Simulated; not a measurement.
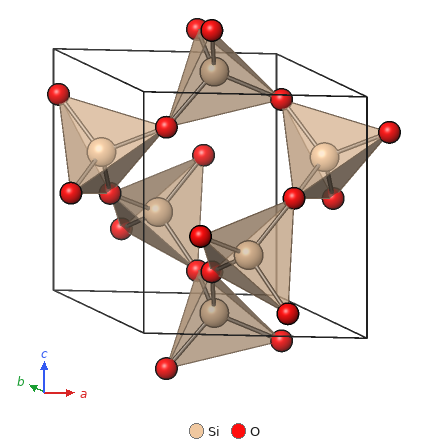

System: SiO₂, space group P3_121 (No. 152). The picture shows the cell.

Starting cell:
```yaml
crystal:
  lattice:
    - [4.92497, 0.00000, 0.00000]
    - [-2.46248, 4.26515, 0.00000]
    - [0.00000, 0.00000, 5.41747]
  atoms:
    - { symbol: Si, position: [0.46935, 0.00000, 0.33333] }
    - { symbol: Si, position: [0.00000, 0.46935, 0.66667] }
    - { symbol: Si, position: [0.53065, 0.53065, 0.00000] }
    - { symbol: O, position: [0.41339, 0.26840, 0.21493] }
    - { symbol: O, position: [0.73160, 0.14499, 0.54827] }
    - { symbol: O, position: [0.85501, 0.58661, 0.88160] }
    - { symbol: O, position: [0.26840, 0.41339, 0.78507] }
    - { symbol: O, position: [0.14499, 0.73160, 0.45173] }
    - { symbol: O, position: [0.58661, 0.85501, 0.11840] }
```

Displacement pattern for amplitude 1 (x, y, z for each atom, in the order of the cell):
| atom | x | y | z |
| --- | --- | --- | --- |
| Si1 | 0.25 | −0.31 | −0.08 |
| Si2 | 0.35 | −0.11 | −0.07 |
| Si3 | 0.48 | −0.30 | 0.15 |
| O4 | −0.28 | 0.74 | −0.62 |
| O5 | 0.12 | 0.03 | 0.06 |
| O6 | −0.69 | 0.04 | 0.56 |
| O7 | −0.72 | −0.13 | −0.58 |
| O8 | 0.08 | −0.02 | −0.03 |
| O9 | −0.42 | 0.62 | 0.61 |

How it was computed, with an electronic-structure code: a normal mode of the cell frozen into a crystal at growing amplitude, by plane-wave density functional theory with PAW datasets, free energies less that of the undisturbed cell; scalar-relativistic. Level: r2SCAN, no spin polarisation.

- wave cutoff: 500 eV
- k mesh: 6×6×4
- occupations: Gaussian
- smearing width: 0.05 eV
- k shift: (0, 0, 0) (mesh steps)
- start: relaxed

What does the calculation give for the energy change against mode amplitude? The mode amplitude takes the values −0.120, −0.090, −0.060, −0.030, 0.000, 0.030, 0.060, 0.090, 0.105, 0.120 Å.

The energy rises on both sides of the starting structure, which is therefore the lowest of these points. The energy change is 2457.1 meV/cell at mode amplitude −0.120 Å and 2451.3 meV/cell at 0.120 Å; the lowest computed point is at mode amplitude 0.000 Å (0.0 meV/cell), in a single well. The harmonic force constant k (E = k x²/2 near the start) is 322 eV/Å². The phonon wavenumber is 1070 cm⁻¹.

```tsv
mode amplitude, largest move (Å)	energy change (meV/cell)
-0.120	2457.1
-0.090	1348.9
-0.060	589.0
-0.030	145.7
0.000	0.0
0.030	145.6
0.060	588.3
0.090	1346.6
0.105	1853.2
0.120	2451.3
```

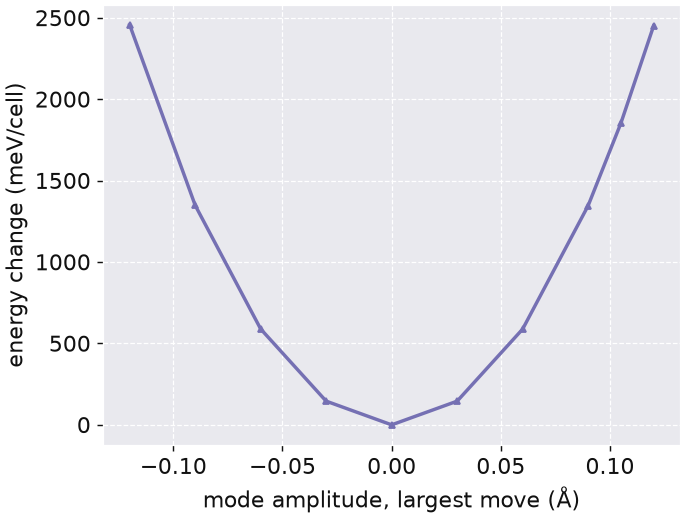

Cost: 10 of the runs behind this (r2SCAN single point; inputs of 9 atoms) took 9.4 to 27 s of wall time each (median 20 s), on 2 threads of virtual AMD Turin (Zen 5). Launch command: `dft run input.yaml --threads 2 --pin off --max-ram 5120MiB --backend cpu --events-out ev --progress --plain --runs-dir out`. The hosts were shared, and the program was a development build.
